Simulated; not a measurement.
Run report: TaN, single-point calculation

System: TaN (Amm2, 2 atoms in the cell).
Method: DFT PBEsol, scalar-relativistic, plane waves, PAW, no spin polarisation.

The structure derives from an entry of the Crystallography Open Database. It belongs to a series of runs on one base structure; here: strain +0.0100 x Voigt [1, 0, 0, 0, 0, 0], atoms carried along.

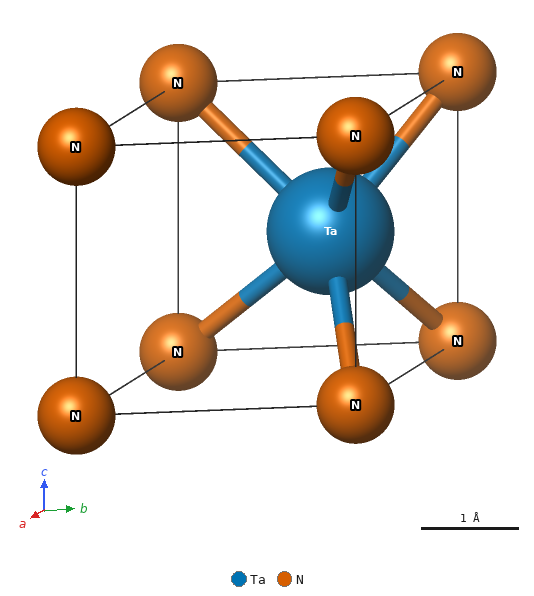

The input geometry (ball-and-stick view of the cell of the calculation, seen slightly off an axis). An atom can appear more than once, as a periodic image. Near neighbours in the periodic cell (some may lie outside the picture): Ta has 6 N at 2.22 to 2.23 Å and 8 Ta at 2.87 to 2.95 Å; N has 6 Ta at 2.22 to 2.23 Å.

**Key numbers**

| quantity | value |
| --- | --- |
| outcome | converged |
| space group (tolerance 0.01 Å) | Amm2 (38) |
| electrons treated | 18 |
| free energy | −10187.6399 eV |
| Fermi energy | 20.150 eV |
| gap on the k-point mesh | none (metallic) |
| pressure | −3.38 GPa |
| largest force (length of the vector) | 0.019 eV/Å |
| hardware | 1 thread of Intel Xeon (Granite Rapids), 192 GiB of memory available, shared host |
| wall time | 28 s |
| peak memory | 0.85 GiB |

**Notes**

Spin–orbit coupling is left out, which matters for Ta.

**Input file**
```yaml
crystal:
  lattice:
    - [2.9532289351, 0.0, 0.0]
    - [-1.4766144676, 2.5322487931, 0.0]
    - [0.0, 0.0, 2.8707276427]
  atoms:
    - { symbol: Ta, position: [0.3333333333, 0.6666666667, 0.5] }
    - { symbol: "N", position: [0.0, 0.0, 0.0] }
basis:
  ecutwfc: 420
kpoints:
  mp_grid: { grid: [24, 24, 20] }
hamiltonian:
  xc: pbesol
scf:
  occupations: { method: gaussian, width: 0.15 }
output:
  forces: true
  stress: true
  eigenvalues: true
  write_density: true
  write_potential: true
  elf: true
  volumetric_format: npy
```

Command:
```bash
dft run input.yaml --threads 1 --pin off --max-ram 2560MiB --backend cpu --events-out ev --progress --plain --runs-dir out
```

**What the program printed**
```
Engine: dft, x86_64-unknown-linux-gnu
Pseudopotentials: kind: paw
Pseudopotential: Ta, paw, valence charge 13, recommended cutoff 420 eV (normal), Ta.paw
Pseudopotential: N, paw, valence charge 5, recommended cutoff 420 eV (normal), N.paw
Functional definition: PBEsol
  exchange = pbesol_x
  correlation = pbesol_c
Crystal: 2 atoms, lattice volume = 21.468 Å³
Basis set: ecut = 420 eV, 405 PW (Γ), exchange–correlation on 40×40×40 points (8 copies of the dense FFT grid, shifted against one another)
Bands: 13, of which v1, the nominal top of the filled ones, is band 9 counted from 1 (8 counted from 0)
Symmetry: 4 space group operations
Space group: Amm2 (ITA 38), of the structure as read, at distance tolerance 2.8e-5 Å
k-points: 1727 of 11520 (time reversal used)
Non-local potential: Ta, projectors of the file, l = 0: 3, l = 1: 2, l = 2: 2, l = 3: 1
Non-local potential: N, projectors of the file, l = 0: 2, l = 1: 2, l = 2: 1
PAW form: soft (Blöchl's): semilocal exchange-correlation on the pseudo side does not see the compensation charge
PAW frozen core: Ta, regenerated for the run's functional, and the local potential with it (the file was generated under x = pbe(κ = 0.804, μ = 0.2195149727645171), c = pbe(β = 0.06672455060314922))
PAW frozen core: N, regenerated for the run's functional, and the local potential with it (the file was generated under x = pbe(κ = 0.804, μ = 0.2195149727645171), c = pbe(β = 0.06672455060314922))
PAW one-centre angular grid: Ta, 590 points (default); XC on 64 Gauss nodes
PAW one-centre angular grid: N, 110 points (default); XC on 64 Gauss nodes
Initial density: superposition of atomic densities (neutral atoms: chi_scale 0, normalization atom), corrected by the library's trained network
Initial wavefunctions: pseudopotential atomic-orbital guess
Functional: x = pbesol(κ = 0.804, μ = 0.12345679012345678), c = pbesol(β = 0.046)
SCF iter   1: F=—  HF=-10187.652257 eV  |F-HF|=—  |Δ(HF+E_count)|=         —  Δρ=1.72e-2  dr2=6.07e-2  ethr=1.77e-3  ⟨swp⟩=5.2  Hψ=110139  notcnv=0
preconditioner: auto → none  [metal: Δε(μ)=0.016 eV  Ē_g=11.007 eV  σ=0.150 eV  W_gap=0.06  n_scr=8 (ndim 8)  ℏωp=25.3 eV  f_vac=0.000  D(μ)=0.07/eV (n_scr^D=0)  sad-step TF]
SCF iter   2: F=—  HF=-10187.645602 eV  |F-HF|=—  |Δ(HF+E_count)|=   6.65e-3  Δρ=1.04e-2  dr2=2.58e-2  ethr=3.37e-4  ⟨swp⟩=1.0  Hψ=36267  notcnv=0
SCF iter   3: F=—  HF=-10187.639965 eV  |F-HF|=—  |Δ(HF+E_count)|=   5.64e-3  Δρ=1.09e-3  dr2=1.53e-4  ethr=1.44e-4  ⟨swp⟩=2.1  Hψ=28215  notcnv=0
SCF iter   4: F=—  HF=-10187.639895 eV  |F-HF|=—  |Δ(HF+E_count)|=   7.02e-5  Δρ=2.26e-4  dr2=6.94e-6  ethr=8.50e-7  ⟨swp⟩=2.0  Hψ=35955  notcnv=0
SCF iter   5: F=—  HF=-10187.639910 eV  |F-HF|=—  |Δ(HF+E_count)|=   1.48e-5  Δρ=1.86e-5  dr2=3.43e-8  ethr=3.85e-8  ⟨swp⟩=2.3  Hψ=31836  notcnv=0
SCF iter   6: F=-10187.639910 eV  HF=-10187.639910 eV  |F-HF|=1.00e-10  |Δ(HF+E_count)|=   1.83e-9  Δρ=3.51e-6  dr2=7.60e-10  ethr=1.91e-10  ⟨swp⟩=6.2  Hψ=134163  notcnv=0
the search or the solves at the SCF's close seem to have found levels that the self-consistency loop had missed (the run counts 2). By its estimate they hold under 1e-12 electrons; where the run keeps them, the occupations were computed again with them
SCF 1 converged in 6 iterations: F = -10187.639910 eV  dr2 = 7.60e-10
  greatest PAW one-centre occupation: 1.000 electrons in one spin orbital (limit 2), on the Ta atom at site 0 (counted from 0), in its partial waves of l = 0
SCF converged after 6 iterations
Free energy (F): -10187.639910 eV
Harris-Foulkes:  -10187.639910 eV  (|F-HF|=1.00e-10)
Internal energy: -10187.639154 eV  (E = F + TS)
E sigma→0 (E₀):  -10187.639532 eV
Entropy (-TS):   -0.000756 eV (-0.378 meV/atom)
Fermi energy:    20.149891 eV
--- Per-component energies (eV) ---
  E_band       = -52.982638
  E_kinetic    = 499.218083
  E_local      = -602.617384  (includes V_loc(G=0)·N_el)
  E_nonlocal   = 62.550225
  E_hartree    = 202.330179
  E_xc         = -278.010081
  E_vxc        = -281.805763  (∫ρ·V_xc dr)
  E_paw        = -8395.377410  (= ΣΔE_a)
  E_vpaw       = -134.987981  (= ΣTr[D̂ρ^β])
  E_aug_tail   = 0.000183  (compensation charges beyond the density's cutoff)
  E_ewald      = -1675.974695
  E_core_change = 0.241745  (= ΣΔE_core)
  E_smearing   = -0.000756  (= −TS)
  E_closure    = -0.000000  (closes the sum)
  Σ components = -10187.639910   (vs F -10187.639910, Δ=0.00e0)
--- Forces (eV/Å), atoms counted from 1 ---
  atom   1  Ta    -0.00000000     0.01881121     0.00000000
  atom   2  N      0.00000000    -0.01881331     0.00000000
  max |Σ_I F_I| component: 2.10e-6 eV/Å
--- Stress (GPa, compression-positive) ---
       -6.484876      -0.000000       0.000000
       -0.000000      -2.124080       0.000000
        0.000000       0.000000      -1.534855
  P = ⅓ Tr σ = -3.3813 GPa (-33.813 kbar)
--- Band table (eV; the first three rows and the last of 1727) ---
  k-point 0: bands = ["-48.2064", "-14.5448", "-14.3089", "-14.2877", "2.4153", "15.4815", "15.6002", "15.9431", "17.2667", "22.3552", "23.7304", "23.8602", "24.1631"]
  k-point 1: bands = ["-48.2050", "-14.5705", "-14.3068", "-14.2856", "2.4686", "15.5033", "15.6145", "15.7384", "17.4418", "22.4503", "23.2693", "23.3738", "24.5294"]
  k-point 2: bands = ["-48.2012", "-14.6445", "-14.3008", "-14.2796", "2.6249", "15.2309", "15.5669", "15.6872", "17.8519", "22.6157", "22.6961", "22.7399", "24.8950"]
  k-point 1726: bands = ["-48.0790", "-15.2481", "-14.9783", "-14.6221", "4.4991", "12.5098", "13.2955", "16.0509", "19.1127", "24.2693", "25.2552", "26.1498", "27.3213"]
```

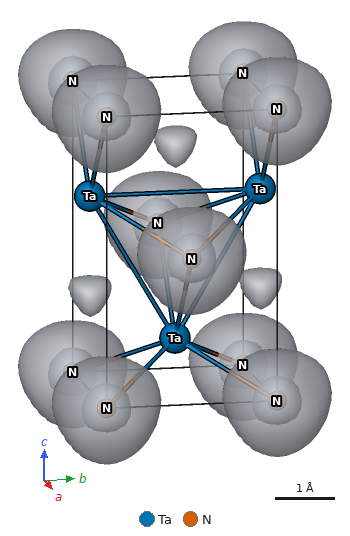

Isosurface of the electron localisation function at 0.65 (grey), seen slightly off an axis. Core shells and regions of very low density are left out. Sticks mark near contacts. The outline is the cell set on symmetry axes. Values along some short contacts: Ta–N (2.22 Å): the ELF is about 0.20 at the midpoint (a polar contact without a shared pair, in a metal). Ta–Ta (2.87 Å): the ELF is about 0.25 at the midpoint (no shared electron pair). The plotted fields are those of the smooth pseudo-waves, so they aren't physical inside the PAW spheres.

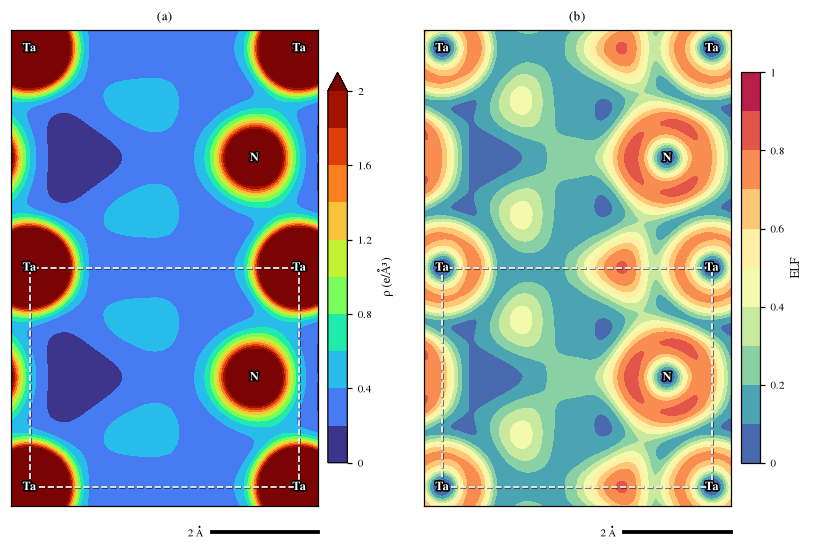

(a) valence electron density; (b) ELF on the (110) plane of the conventional cell. Atoms in the plane: Ta and N. Ta–N (2.23 Å): ρ is about 0.55 e/Å³ halfway; the ELF is about 0.20 at the midpoint (a polar contact without a shared pair, in a metal). Away from the nuclei the density in this plane falls to 0.09 e/Å³ at its lowest. The strong features right at Ta lie inside the PAW spheres (semicore, d or f shells) and say nothing about bonding.

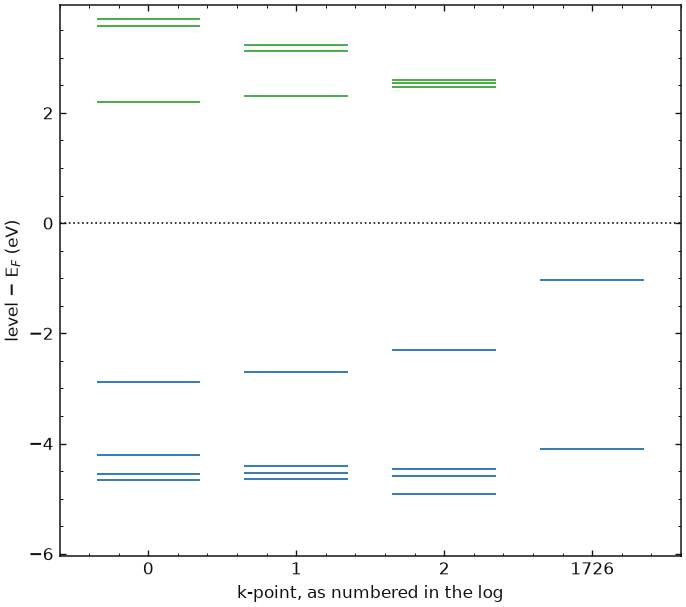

Kohn–Sham levels near the Fermi level (dotted) at the few k-points that the log prints; levels within 0.02 eV of each other stand side by side. The system is metallic on the full mesh.
